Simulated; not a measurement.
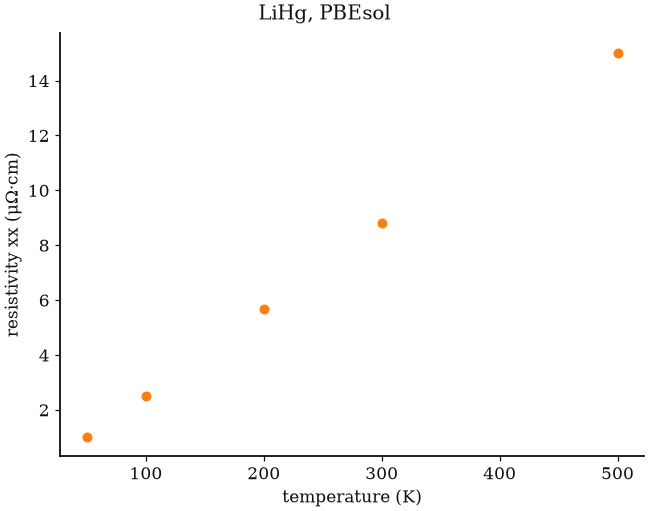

Plotted: resistivity xx against temperature for LiHg, space group Pm-3m (No. 221).

The given structure:
```cif
data_structure
_symmetry_space_group_name_H-M 'P 1'
_symmetry_Int_Tables_number 1
_cell_length_a 3.2512
_cell_length_b 3.2512
_cell_length_c 3.2512
_cell_angle_alpha 90.000
_cell_angle_beta 90.000
_cell_angle_gamma 90.000
_cell_volume 34.37
loop_
_atom_site_label
_atom_site_type_symbol
_atom_site_fract_x
_atom_site_fract_y
_atom_site_fract_z
_atom_site_occupancy
Li1 Li 0.00000 0.00000 0.00000 1
Hg1 Hg 0.50000 0.50000 0.50000 1
```

Method: plane-wave density functional theory, PAW datasets, Methfessel-Paxton smearing 0.2 eV: resistivity and Hall coefficient from the Boltzmann equation with scattering by harmonic phonons alone, displaced supercell. Level: PBEsol, no spin polarisation.

- PAW set: soft_2
- wave cutoff: 420 eV
- k mesh: 10×10×10
- supercell: (2, 2, 2)
- fine mesh: 20×20×20

The resistivity zz equals the resistivity xx.

From this curve and the settings, what does the calculation give for the Hall coefficient at the same points?

The Hall coefficient rises from −10.41 ×10⁻¹¹ m³/C at temperature 50 K to −9.78 ×10⁻¹¹ m³/C at 500 K.

```json
{"temperature (K)": "50", "Hall coefficient (×10⁻¹¹ m³/C)": "-10.41"}
{"temperature (K)": "100", "Hall coefficient (×10⁻¹¹ m³/C)": "-10.21"}
{"temperature (K)": "200", "Hall coefficient (×10⁻¹¹ m³/C)": "-9.91"}
{"temperature (K)": "300", "Hall coefficient (×10⁻¹¹ m³/C)": "-9.81"}
{"temperature (K)": "500", "Hall coefficient (×10⁻¹¹ m³/C)": "-9.78"}
```

Note: no spin-orbit coupling, which matters for these elements; not converged in the fine mesh; small supercell, couplings not converged in it.

Timing: the PBEsol phonon run behind this took 30 s of wall time on 8 threads of Intel Xeon at 2.7 GHz, with a peak memory of 2 GiB. Launch command: `dft run input.yaml --threads 8 --pin off --max-ram 15360MiB --backend cpu --events-out ev --progress --plain --runs-dir out`. The host was shared with other jobs. The program was a development build.
